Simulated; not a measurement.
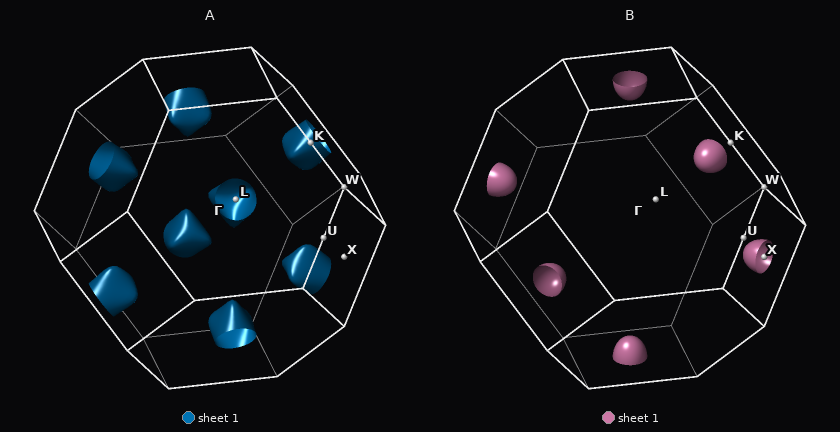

Constant-energy surfaces of AgI in space group Fm-3m near its two band edges (0.20 eV into the valence band, 0.20 eV into the conduction band), in unknown order.

Theory: DFT PBE, spin-orbit coupling, plane waves, PAW; levels and slopes on a dense k mesh at the converged density. Non-magnetic. With an inversion centre and no moment every band is doubly degenerate; a pair is shown and named once. Mesh 28×28×28, interpolated with the band slopes. The geometry was not relaxed. The cell comes from a database of computed structures, not from a measurement.

Masses come from a second pass at points close to the extrema; at the energies drawn a band may no longer be parabolic.

Q: Which panel shows the holes and which the electrons?

A: A shows the valence band (holes), B the conduction band (electrons).

Q: Describe the extrema and the gap.

A: Valence band (extrema up to 0.20 eV from the edge): four equivalent maxima at L, principal masses 0.30, 0.30 and 1.08 mₑ. Band pair 35/36 forms the valence edge.
Conduction band (extrema up to 0.20 eV from the edge): three equivalent minima at X, principal masses 0.23, 0.23 and 0.43 mₑ. Band pair 37/38 forms the conduction edge.
The gap is indirect, 0.49 eV at this level of theory, which underestimates gaps and can reorder valleys that lie close.

Cost: 5.9 min on 1 thread of Intel(R) Xeon(R) Platinum 8259CL CPU @ 2.50GHz (Skylake/Cascade Lake), on a shared host, peak memory 1.6 GiB.
